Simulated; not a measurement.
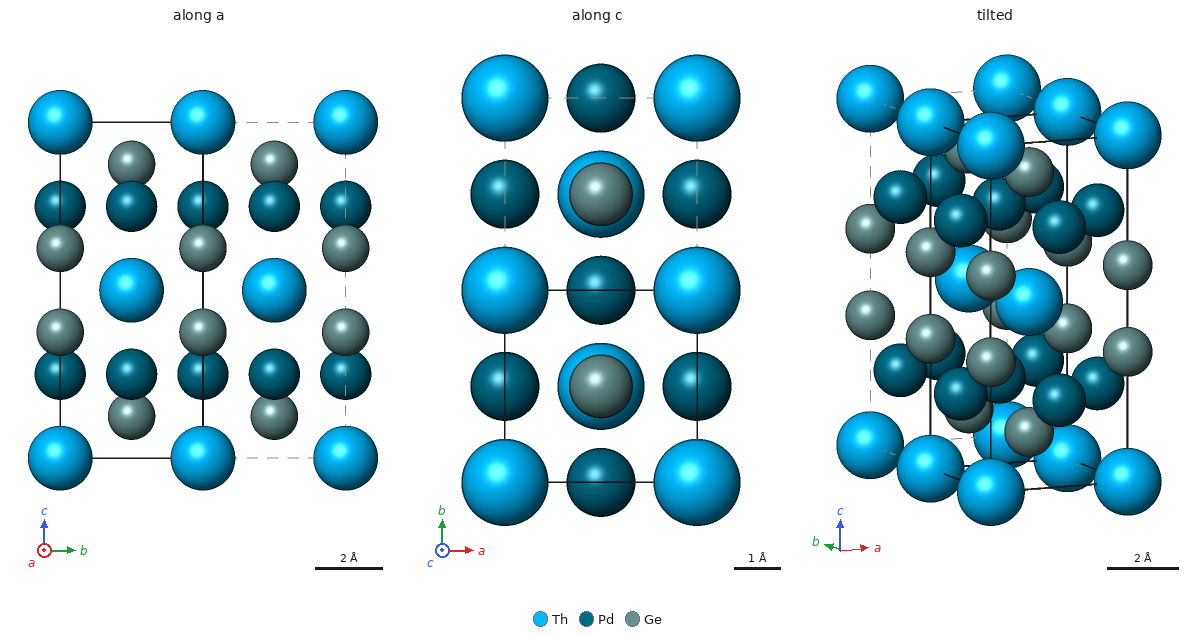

A spheres-only rendering, viewed along the a axis, along the c axis and slightly off an axis. A block of 1×2×1 cells is shown, with one conventional unit cell in solid outline. Cell: a = 4.267 Å, b = 4.267 Å, c = 10.038 Å, α = 90.00°, β = 90.00°, γ = 90.00°.

In words:

Its composition is ThGe2Pd2. The space group is I4/mmm (No. 139); the lattice is body-centred tetragonal. The structure type is ThCr₂Si₂ type. It has 10 atoms to the cell (2 Th, 4 Ge, 4 Pd). The neighbours of Th are ten Ge and eight Pd (about 3.3 to 3.8 Å to Ge, 3.3 Å to Pd). Each Ge is bonded to five Th, four Pd and one Ge (about 3.3 to 3.8 Å to Th, 2.5 Å to Pd, 2.5 Å to Ge). Some metal-metal contacts may not be counted.

The picture shows a structure as deposited in the Crystallography Open Database, scaled to 98.1 % of the listed volume; the geometry isn't optimised. It went into a calculation with the program.

At this level of theory the cell isn't at rest (compressed, at 8 GPa and forces up to 0.8 eV/Å), so its distances can differ from those at equilibrium, the more so the softer the solid.

The run behind this (5 atoms in its input) took 40 s (wall time) on one thread (processor not recorded). The program was a development build.
